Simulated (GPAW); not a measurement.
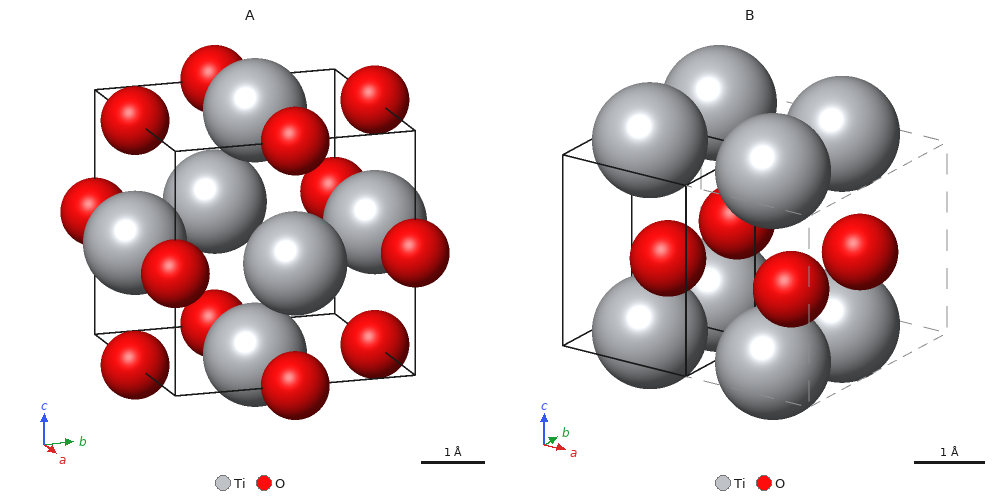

Two structures of TiO, each relaxed (cell and atoms) at zero pressure; conventional cells in solid outline, small ones repeated, each panel with its own scale. Alike in all runs: GPAW 26.7.0; functional PBEsol; dispersion D4; potentials PAW data sets generated in the run's folder for this functional; cutoff 800 eV; occupations fermi-dirac, width 0.05 eV; no spin polarisation; no spin-orbit coupling. The k meshes have like spacings.

**Give the type and space group of each panel.**

A: 6 atoms a cell on a primitive cubic lattice, Pm-3m; B: tungsten carbide (WC) type, P-6m2.

**Which of these is lowest in energy, and how far above it do the others lie?**

B, then A (+77 meV/atom), static energies at zero smearing.

**Collect the results in a table.**

| panel | space group | E − E(lowest) (meV/atom) | volume (Å³/atom) |
| --- | --- | --- | --- |
| B | P-6m2 | 0 | 9.4 |
| A | Pm-3m | 77 | 10.9 |

The starts are database entries or structure types tried for this composition, and the most stable form need not be among them.

Caveat: later steps reuse the first step's grids.

Time and hardware: of two timed runs behind this (PBEsol+D4 cell relaxation; inputs of 2 to 6 atoms), the shorter took 2.5 min of wall time and the longer 3.3 min, on one thread of Arm Neoverse V2. The hosts were shared, so the times are rough.
